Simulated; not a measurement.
Consider TaN.

```xyz
6
Lattice="5.1996 0.0000 0.0000 -2.5998 4.5030 0.0000 0.0000 0.0000 2.9104" Properties=species:S:1:pos:R:3 pbc="T T T"
Ta    0.0000    3.0020    1.4552
Ta    2.5998    1.5010    1.4552
Ta    0.0000    0.0000    0.0000
N     2.0404    0.0000    0.0000
N     1.5796    2.7360    0.0000
N    -1.0202    1.7670    0.0000
```

Space group P-62m.

The calculation used an electronic-structure code, DFT r2SCAN, scalar-relativistic, plane waves, PAW.

Q: What can the converged valence pseudo-density and electron localisation function tell about the bonding?

A: Ta–N (2.04 Å): the density is about 0.87 e/Å³ at the midpoint; the ELF peaks at about 0.85 in the valence shell of N, 0.6 Å from its nucleus, and is about 0.30 at the midpoint.

Q: Does the calculation make it a metal, or give it a gap?

A: It has no gap at the Fermi level in this calculation; for some compounds with open d or f shells that is a failure of the functional, or of the magnetic order tried, and not a property.

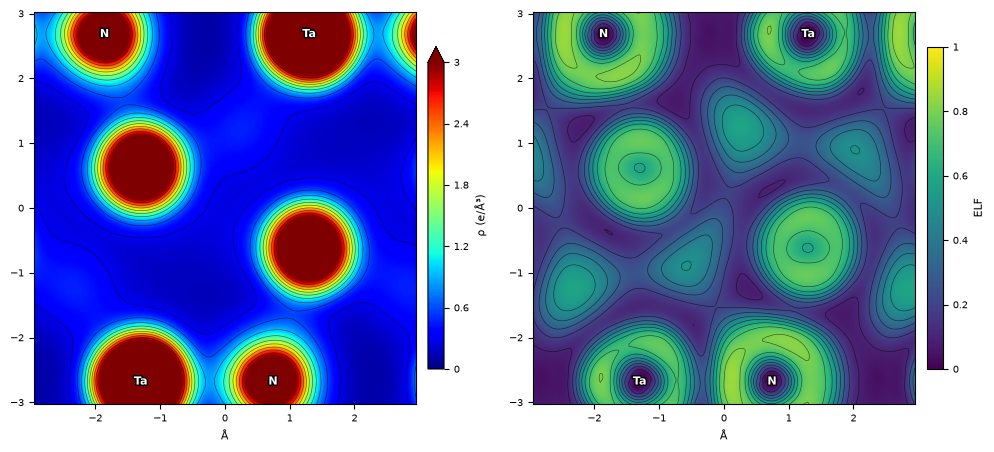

Computed valence pseudo-density and electron localisation function on the (011) plane of the conventional cell, in this order. Atoms just off the plane (Ta, 0.4 Å away) can leave unmarked features too.

Cost: a run of the r2SCAN cell relaxation behind this (6 atoms in its input) took 2.3 min (wall time) on one thread of Intel Xeon 6975P-C (Granite Rapids), with a peak memory of 0.72 GiB. Launch command: `dft run input.yaml --threads 1 --pin off --max-ram 2560MiB --backend cpu --events-out ev --progress --plain --runs-dir out`. The host was shared, and the program was a development build.
